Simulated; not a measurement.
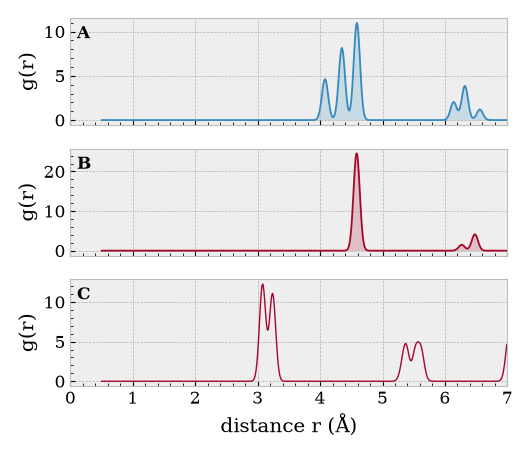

Element-resolved g(r), computed from the atomic positions of Sb2Te3, each distance broadened by a Gaussian of σ = 0.05 Å. It is based on coordinates from a relaxation in a fixed cell with DFT PBEsol, scalar-relativistic, plane waves, PAW.

```
CELL_PARAMETERS angstrom
4.58589 0.00000 0.00000
-2.29294 3.97150 0.00000
0.00000 0.00000 30.01605
ATOMIC_POSITIONS crystal
Sb 0.66667 0.33333 0.72896
Sb 0.66667 0.33333 0.93771
Te 0.00000 0.00000 0.78153
Te 0.33333 0.66667 0.88513
Te 0.00000 0.00000 0.00000
Sb 0.33333 0.66667 0.06229
Sb 0.33333 0.66667 0.27104
Te 0.66667 0.33333 0.11487
Te 0.00000 0.00000 0.21847
Te 0.66667 0.33333 0.33333
Sb 0.00000 0.00000 0.39563
Sb 0.00000 0.00000 0.60437
Te 0.33333 0.66667 0.44820
Te 0.66667 0.33333 0.55180
Te 0.33333 0.66667 0.66667
```

### Assign each lettered curve to its atom pair.

panel A is Te–Te (first distance 4.08 Å); panel B is Sb–Sb (first distance 4.58–4.59 Å); panel C is Sb–Te (first distance 3.08 Å).

### Tabulate the first and second shells, merging distances less than 0.12 Å apart and averaging over sites.

| pair | first shell (Å) | neighbours in it | second shell (Å) | neighbours in the second |
| --- | --- | --- | --- | --- |
| Te–Te | 4.08 | 2 Te per Te | 4.35 | 4 |
| Sb–Sb | 4.58–4.59 | 9 Sb per Sb | 6.27 | 1 |
| Sb–Te | 3.08 | 3 Te per Sb | 3.24 | 3 |

Time and hardware: the PBEsol relaxation behind this (5 atoms in its input) took 98 s of wall time on 2 threads of Intel Xeon 6975P-C (Granite Rapids), with a peak memory of 1.3 GiB. Command: `dft run input.yaml --threads 2 --pin off --max-ram 6144MiB --backend cpu --events-out ev --progress --plain --runs-dir out`. The host was shared, and the program was a development build.
